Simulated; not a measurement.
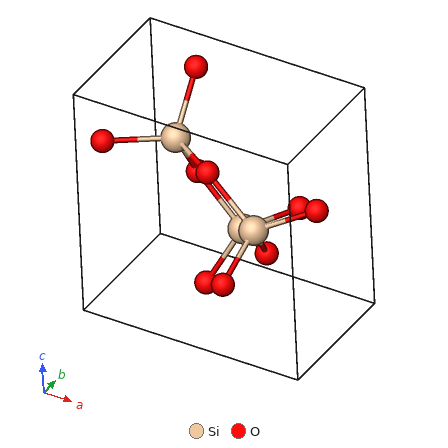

System: SiO₂, space group R32 (No. 155). The picture shows the cell.

Structure:
```xyz
9
Lattice="3.9785 2.2970 2.6162 -3.9785 2.2970 2.6162 0.0000 -4.5940 2.6162" Properties=species:S:1:pos:R:3 pbc="T T T"
Si    1.7134    0.0000    3.9243
Si   -0.8567    1.4838    3.9243
Si   -0.8567   -1.4838    3.9243
O    -1.5152    0.0000    3.9243
O     0.7576   -1.3122    3.9243
O     0.7576    1.3122    3.9243
O     2.6498    0.0043    5.2323
O     2.6498   -0.0043    2.6162
O    -1.3212    2.2970    2.6162
```

Displacement pattern for amplitude 1 (x, y, z for each atom, in the order of the cell):
```csv
atom,x,y,z
Si1,-0.31,0.00,0.00
Si2,0.18,0.28,-0.04
Si3,0.18,-0.28,0.04
O4,1.00,0.00,0.00
O5,0.21,-0.45,0.35
O6,0.21,0.45,-0.35
O7,-0.54,-0.06,0.18
O8,-0.54,0.06,-0.18
O9,-0.43,0.00,0.00
```

Method: a normal mode of the cell frozen into a crystal at growing amplitude, by plane-wave density functional theory with PAW datasets, free energies less that of the undisturbed cell; scalar-relativistic. Level: r2SCAN, no spin polarisation.

```tsv
setting	value
wave cutoff	500 eV
k mesh	6×6×6
occupations	Gaussian
smearing width	0.05 eV
k shift	(0, 0, 0) (mesh steps)
start	relaxed
```

What does the calculation give for the energy change and force along the mode against mode amplitude? The mode amplitude takes the values −0.200, −0.150, −0.100, −0.050, 0.000, 0.050, 0.100, 0.150, 0.175, 0.200 Å.

The energy rises on both sides of the starting structure, which is therefore the lowest of these points. The energy change is 355.1 meV/cell at mode amplitude −0.200 Å and 314.4 meV/cell at 0.200 Å; the lowest computed point is at mode amplitude 0.000 Å (0.0 meV/cell). The force along the mode falls from 3.69 eV/Å at mode amplitude −0.200 Å to −3.08 eV/Å at 0.200 Å, and changes sign near 0.000 Å. The harmonic force constant k (E = k x²/2 near the start) is 16.5 eV/Å².

| mode amplitude, largest move (Å) | energy change (meV/cell) | force along the mode (eV/Å) |
| --- | --- | --- |
| −0.200 | 355.1 | 3.69 |
| −0.150 | 195.9 | 2.69 |
| −0.100 | 85.5 | 1.74 |
| −0.050 | 21.0 | 0.85 |
| 0.000 | 0.0 | 0.00 |
| 0.050 | 20.4 | −0.81 |
| 0.100 | 80.4 | −1.59 |
| 0.150 | 178.7 | −2.34 |
| 0.175 | 241.9 | −2.71 |
| 0.200 | 314.4 | −3.08 |

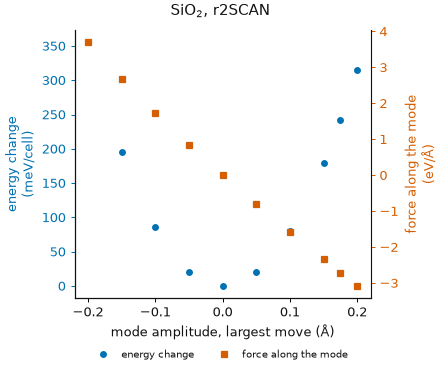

Time and hardware: 10 of the runs behind this (r2SCAN single point; inputs of 9 atoms) took 7.3 to 18 s of wall time each (median 13 s), on 2 threads of AMD EPYC 9R45 (Zen 5). Launch command: `dft run input.yaml --threads 2 --pin off --max-ram 5120MiB --backend cpu --events-out ev --progress --plain --runs-dir out`. The hosts were shared with other jobs. The program was a development build.
